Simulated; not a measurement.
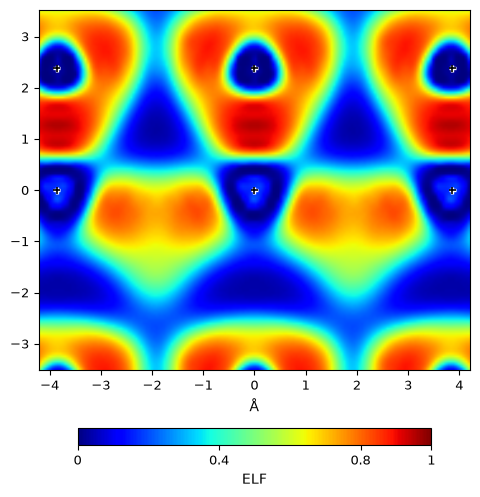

The ELF on a plane through atoms (crosses mark nuclei in the plane).

All numbers below come from DFT PBEsol, scalar-relativistic, plane waves, PAW.

Candidates:
A. AlP, a = 3.86 Å, b = 3.86 Å, c = 6.34 Å, α = 90.00°, β = 90.00°, γ = 120.00°. Space group P6₃mc; a structure from a database of computed crystals, not necessarily the ambient phase.
B. Al₁₆P₁₆F (cell charge −1, with a compensating background) (cell with a defect), a = 7.72 Å, b = 7.72 Å, c = 12.68 Å, α = 90.00°, β = 90.00°, γ = 120.00°. 

Q: Which candidate gave the map?

A: Candidate A: AlP on the (100) plane of the conventional cell, which holds Al and P. Al–P (2.38 Å): the ELF peaks at about 0.95 between the atoms; localised, covalent bonding.

Timing: of two timed runs behind this, the shorter took 9.2 s of wall time and the longer 1.7 min, on 4 threads of Intel Xeon Platinum 8259CL (Skylake/Cascade Lake) or Intel Xeon Platinum 8488C (Sapphire Rapids). Shared hosts; development build.
